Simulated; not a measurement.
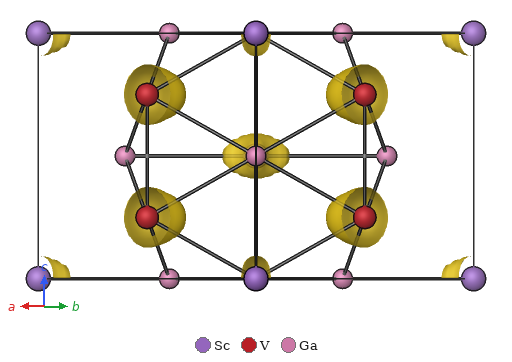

The picture shows: ScV₂Ga₄. Density of the Kohn–Sham states from 0.0 to +1.2 eV about the Fermi level (the empty states just over the Fermi level), scaled to one electron a cell: yellow surface at 0.05 1/Å³, in the conventional cell seen along [110].

Space group I4/mmm; the calculation finds a residual pressure of about −2 GPa at this fixed cell; computed without spin polarisation. The cell comes from a database of computed structures, not from a measurement.

Theory: DFT PBEsol, scalar-relativistic, plane waves, PAW.

In a PAW calculation such maps are meaningful between the atoms, not at the nuclei.

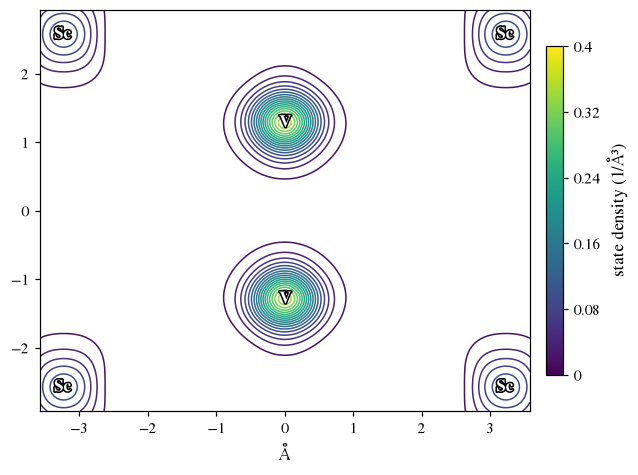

The same field as a map on the (100) plane of the conventional cell.

**Which atoms and orbitals make up these states?**

Löwdin projections on the PAW files' atomic orbitals give V 3d (60 %), Sc 3d (25 %) and Ga 4p (10 %). In space (atomic cells sized by Bader volumes) the density divides as V about 55 %, Ga about 25 % and Sc about 20 %. It nearly vanishes midway along the shortest Ga–Ga contact.

The run took 28 s on 2 threads of Arm Neoverse N1 (shared host), peak memory 0.58 GiB.
